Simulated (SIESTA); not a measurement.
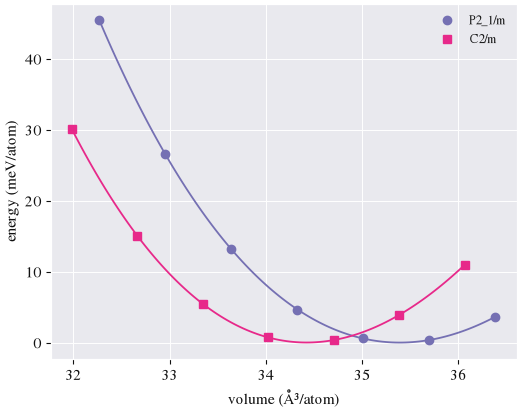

How it was computed, with SIESTA 5.4.2: DFT in numerical atomic orbitals with pseudopotentials, no spin polarisation; energies at scaled volumes of the given cell, shape and fractions fixed, counted from the fit's minimum, third-order Birch-Murnaghan fit. Level: PBE.

occupations Fermi–Dirac; smearing width 0.05 eV; potentials PseudoDojo 0.4 standard, converted to PSML, two zetas on semicore shells.

**Figure.** Energy against volume, with one curve for each structure, for Bi. Each energy curve has its own zero, so the curves don't rank the structures.

Settings that differ: P2_1/m: k mesh 6×6×4; C2/m: k mesh 6×6×9.

The fitted equilibrium volumes, smallest first, are C2/m 34.424, P2_1/m 35.392 Å³/atom. The fitted bulk moduli, smallest first, are P2_1/m 44.1, C2/m 48.7 GPa.

Limits of the calculation: mulliken charges mean little with such far-reaching orbitals; spin-orbit coupling left out, heavy elements; the atomic fractions, and in a volume scan the shape, are frozen while scaling, which makes layered, chain and framework solids too stiff.

Timing: of two timed runs behind this (PBE equation of state; inputs of 2 to 4 atoms), the shorter took 5.8 min of wall time and the longer 6.5 min, on one thread of AMD EPYC 7R43 (Zen 3) or Arm Neoverse V1. The hosts were shared with other jobs.
